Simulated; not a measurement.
BePd: several calculations on one system

## 1. Relaxation

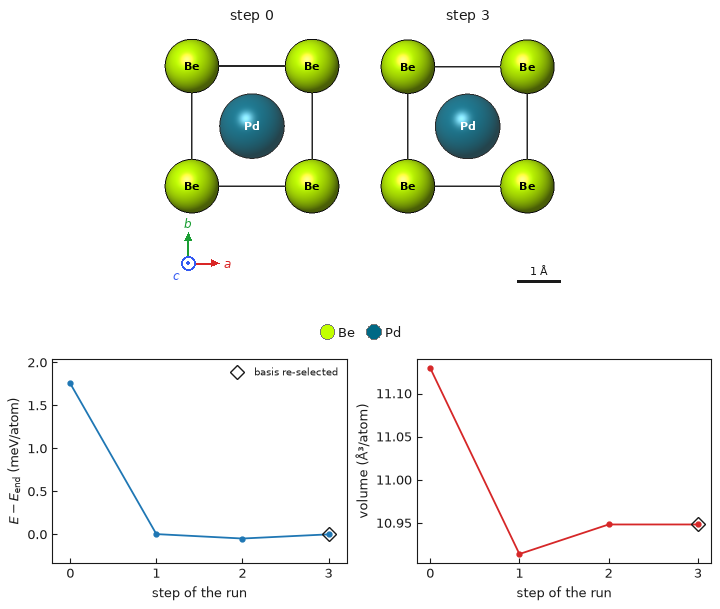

First and last geometry of a relaxation of solid BePd (set up in Pm-3m), with the history of the run. Style: spheres-only. Shown: the cell of the calculation, along the c axis.

All numbers below come from DFT PBEsol, scalar-relativistic, plane waves, PAW.

Input file:
```yaml
crystal:
  lattice:
    - [2.813, 0.0, 0.0]
    - [0.0, 2.813, 0.0]
    - [0.0, 0.0, 2.813]
  atoms:
    - { symbol: Be, position: [0.0, 0.0, 0.0] }
    - { symbol: Pd, position: [0.5, 0.5, 0.5] }
basis:
  ecutwfc: 420
kpoints:
  mp_grid: { grid: [14, 14, 14] }
hamiltonian:
  xc: pbesol
scf:
  occupations: { method: gaussian, width: 0.1 }
output:
  forces: true
  stress: true
  eigenvalues: true
relax:
  adjacent_minimum: "off"
  f_tol: 0.005
  max_steps: 80
  cell: { stress_tol: 0.05 }
```

Run as
```bash
dft run input.yaml --threads 1 --pin off --max-ram 2560MiB --backend cpu --events-out ev --progress --plain --runs-dir out
```

### Did the run converge, and what did it change?

It converged. After 2 accepted moves (3 points after the start) the energy has fallen by 1.8 meV per atom. All forces vanish by symmetry, so only the cell relaxes. Pressure: −3.04 GPa at the start and −0.01 GPa at the end. At 1 point the geometry stayed and the basis and grid were re-selected for the new cell (energy shift of less than 0.05 meV per atom at most each time). The atoms keep their places relative to the cell (all moves are under 0.005 Å). Cell: a = b = c 2.813 → 2.798 Å (−0.5 %). Volume −1.6 %. Some distances before and after: Be1–Pd2 2.436 → 2.423 Å. The space group stays Pm-3m (No. 221).

## 2. Relaxation

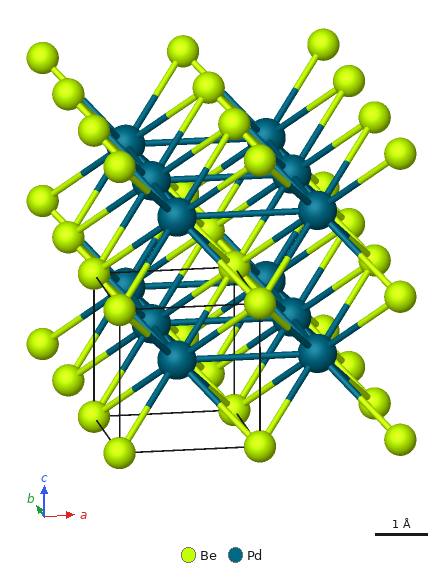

This is the input geometry for a relaxation of a crystal of BePd (set up in P4/mmm). Style: ball-and-stick. Shown: the cell of the calculation, repeated 2 × 3 × 2 with one cell outlined, slightly off an axis.

Case: uniaxial strain along c of +3.0 %; a, b and atoms relaxed.

Computed with DFT PBEsol, scalar-relativistic, plane waves, PAW.

Input
```yaml
crystal:
  lattice:
    - [2.7766568407, 0.0, 0.0]
    - [0.0, 2.7766568407, 0.0]
    - [0.0, 0.0, 2.8815683083]
  atoms:
    - { symbol: Be, position: [0.0, 0.0, 0.0] }
    - { symbol: Pd, position: [0.5, 0.5, 0.5] }
basis:
  ecutwfc: 420
kpoints:
  mp_grid: { grid: [18, 18, 18] }
hamiltonian:
  xc: pbesol
scf:
  occupations: { method: gaussian, width: 0.1 }
output:
  forces: true
  stress: true
  eigenvalues: true
relax:
  adjacent_minimum: "off"
  f_tol: 0.008
  max_steps: 40
  cell: { stress_tol: 0.015, fix: [c, angles] }
```

Launched with:
```bash
dft run input.yaml --threads 1 --pin off --max-ram 2560MiB --backend cpu --events-out ev --progress --plain --runs-dir out
```

> Predict the outcome.

Over 2 accepted moves (3 points after the start) the energy falls by 2.0 meV per cell of the calculation. All forces vanish by symmetry, so only the cell relaxes. Pressure: −2.53 GPa at the start and −0.36 GPa at the end. The SCF was repeated once at an unchanged geometry on a basis and grid sized afresh for the cell, which shifted the energy by 0.1 meV per cell of the calculation at most. The atoms keep their places relative to the cell (all moves are under 0.005 Å). The drawn cell changes as follows: a = b 2.777 → 2.761 Å (−0.6 %), c unchanged at 2.882 Å; the volume changes by −1.1 %. Some distances before and after: Pd2–Pd2 2.777 → 2.761 Å, Be1–Pd2 2.435 → 2.426 Å.

## 3. Scan

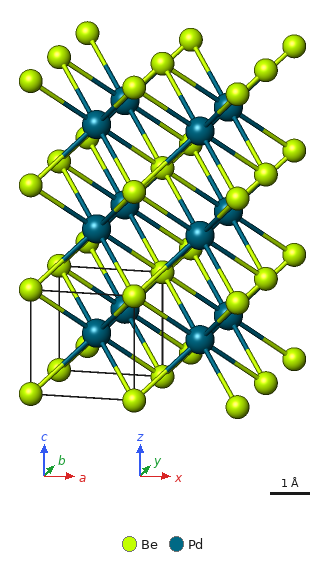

A crystal of BePd (Pm-3m): the ratio of the cell's length along [111] to its lengths across, counted as 1 for the reference, is changed at fixed volume (a trigonal path), with the atoms kept at their fractional coordinates. x, y and z are the Cartesian axes of the input. The picture shows the reference cell. The picture is a ball-and-stick view of the cell of the calculation, repeated 2 × 2 × 3 with one cell outlined, seen slightly off an axis.

Computed with DFT r2SCAN, scalar-relativistic, plane waves, PAW. Settings: plane-wave cutoff 500 eV; k-point mesh 18 × 18 × 18; occupations gaussian; smearing width 0.15 eV; no spin polarisation. Energies (free energies at the smearing named) are counted from the cell as listed in its source, which wasn't relaxed.

```xyz
2
Lattice="2.8130 0.0000 0.0000 0.0000 2.8130 0.0000 0.0000 0.0000 2.8130" Properties=species:S:1:pos:R:3 pbc="T T T"
Be    0.0000    0.0000    0.0000
Pd    1.4065    1.4065    1.4065
```

Give the energy at each point (the relative ratio: 0.50, 0.60, 0.71, 0.85, 0.93, 1.00, 1.08, 1.20, 1.41, 1.70, 2.00).

| axial ratio over its reference value | energy change (meV/atom) |
| --- | --- |
| 0.50 | 4189 |
| 0.60 | 1857 |
| 0.71 | 709 |
| 0.85 | 132 |
| 0.93 | 23 |
| 1.00 | 0 |
| 1.08 | 21 |
| 1.20 | 98 |
| 1.41 | 256 |
| 1.70 | 394 |
| 2.00 | 438 |

Of the computed points the lowest is at the relative ratio 1.00, 0 meV/atom. The distortion takes the space group from Pm-3m to R-3m, except for Fm-3m at 2.00. At the relative ratio 2.00 the cell of the drawing goes a 2.813 → 3.157 Å, b 2.813 → 3.157 Å, c 2.813 → 3.157 Å, α 90.0° → 60.0°, β 90.0° → 60.0°, γ 90.0° → 60.0°.

The computed profile:

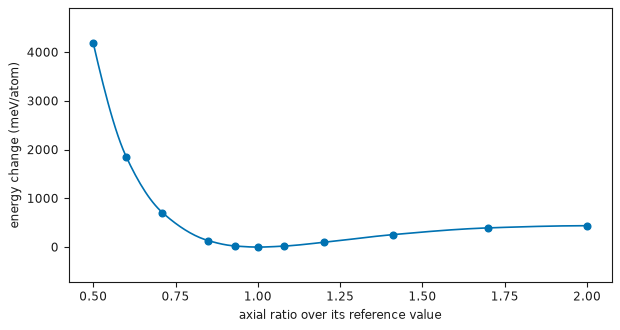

## 4. Scan

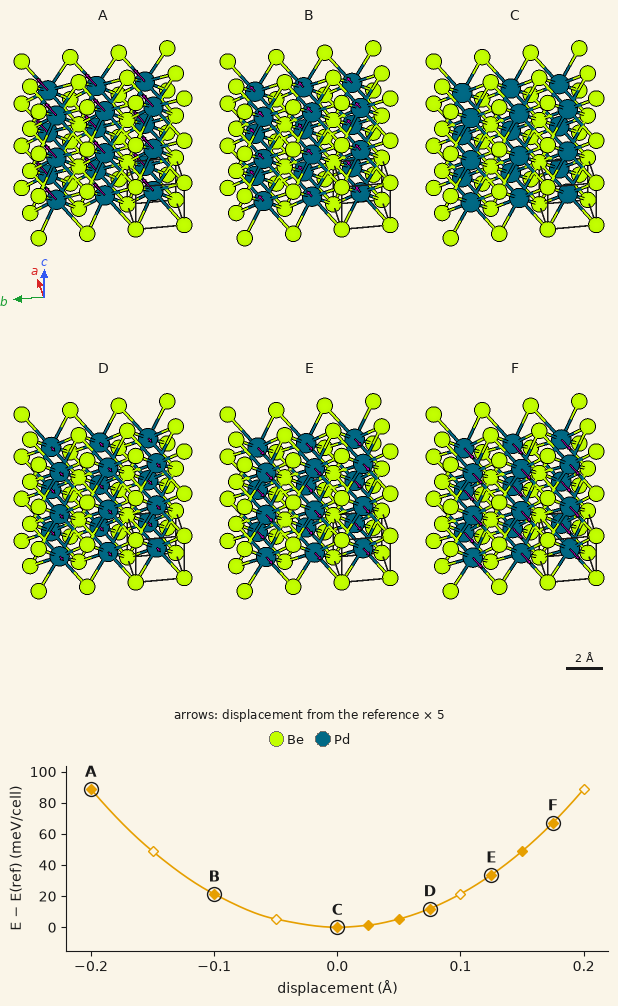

Crystalline BePd (Pm-3m): the whole Pd sublattice is shifted rigidly, towards the nearest copy of atom 1 (Be) at 2.436 Å, all else fixed. The lettered frames are marked on the plot. Hollow markers are points alike by symmetry, not computed again. Style: ball-and-stick. Shown: the cell of the calculation, repeated 2 × 3 × 3 with one cell outlined, from a free direction. Purple arrows: displacements from the reference.

Method: DFT r2SCAN, scalar-relativistic, plane waves, PAW. Set-up: plane-wave cutoff 500 eV; k-point mesh 16 × 16 × 16; occupations gaussian; smearing width 0.15 eV; no spin polarisation. Energies (free energies at the smearing named) are counted from the cell as listed in its source, which wasn't relaxed.

Q: What does the scan show?

A: Of the computed points the lowest is at the displacement 0.00 Å, 0.0 meV/cell. The end points stand at 88.7 meV/cell (−0.20 Å) and 88.7 meV/cell (0.20 Å). A fit over the points gives a curvature at zero of about 4.2 eV/Å² per cell. The well is symmetric. At the highest point the shortest interatomic distance is 2.24 Å, against 2.44 Å in the reference. The distortion takes the space group from Pm-3m to R3m.

Wall times with 2 atoms in the input, where recorded: r2SCAN single point (20 runs), 5.5 to 32 s each on one thread of Arm Neoverse V2; PBEsol cell relaxation (2 runs), 10 to 43 s each on one thread of Arm Neoverse V1. This isn't a like-for-like benchmark. The hosts were shared with other jobs. The program was a development build.
